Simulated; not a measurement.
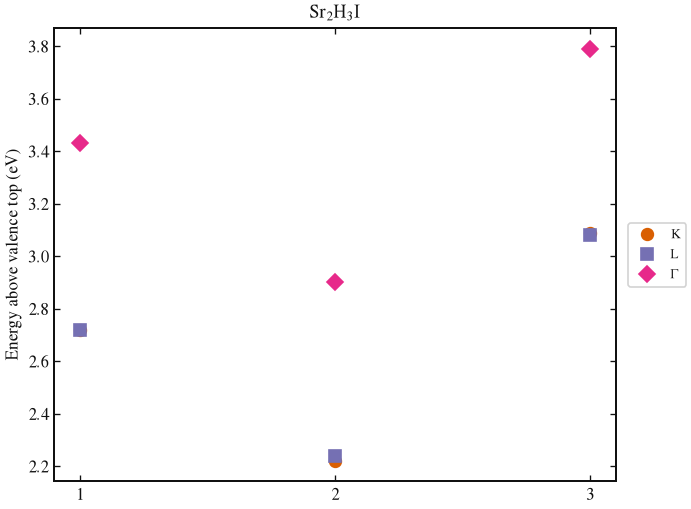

Lowest conduction level at each named k point, counted from the valence-band top at A, by several methods on one cell of Sr₂H₃I, space group P-3m1 (No. 164), 6 atoms in the cell, relaxed with r2SCAN; a = 4.236 Å, c = 7.674 Å (hexagonal axes). All runs are without spin-orbit coupling and carry no moments. The names follow the standardised cell of this lattice; in reduced coordinates of the cell that was run, K is (0.333, 0.333, 0), L is (0.5, 0, 0.5) and A is (0, 0, 0.5). The smallest gap lies off these points.

Which column is which method? They are r2SCAN, HSE06 and PBE.

1 is r2SCAN; 2 is PBE; 3 is HSE06.

```
method  program  K (eV)  L (eV)  Γ (eV)
   PBE  unnamed    2.22    2.24    2.90
r2SCAN  unnamed    2.72    2.72    3.43
 HSE06  unnamed    3.09    3.08    3.79
```

Does HSE06 shift these levels rigidly from PBE?

The shifts are +0.87 eV at K, +0.84 eV at L and +0.89 eV at Γ, and at points that aren't plotted +0.86 eV (A), +0.89 eV (M) and +0.90 eV (H): over the named points that both runs hold, a spread of 0.06 eV on a mean of 0.88 eV, so one shift describes them well.

Settings. PBE: built-in PAW set, 12×12×4 k mesh, 420 eV cutoff, Fermi-Dirac smearing of 0.02 eV. r2SCAN: built-in PAW set, 12×12×4 k mesh, 500 eV cutoff, fixed occupations. HSE06: built-in PAW set, 6×6×2 k mesh, 420 eV cutoff, fixed occupations.

Spin-orbit coupling is left out, which matters for I. The cell comes from a database of computed structures, and whether it is the stable form of this composition wasn't checked. LDA, GGA and most meta-GGA functionals understate gaps. r2SCAN and HSE06: the PAW data sets were made with another functional. HSE06: the k mesh is thin for exact exchange. Over all k points computed the smallest gap is 2.11 eV in PBE, 2.65 eV in r2SCAN and 3.00 eV in HSE06, from the valence top at A to the conduction bottom at (0.172, 0.174, −0.5) in reduced coordinates. The names follow the standardised cell of this lattice; in reduced coordinates of the cell that was run, A is (0, 0, 0.5), M is (0.5, 0, 0) and H is (0.333, 0.333, 0.5).

Wall times with 6 atoms in the input: PBE single point, 4.1 s; r2SCAN single point, 10 s; HSE06 single point, 49 s. They ran on 4 threads of Arm Neoverse V1. Launch command: `dft run input.yaml --threads 4 --pin off --max-ram 4608MiB --backend cpu --events-out ev --progress --plain --runs-dir out`. Each time covers all that its run computed. The hosts were shared, so the times are rough. The program was a development build.
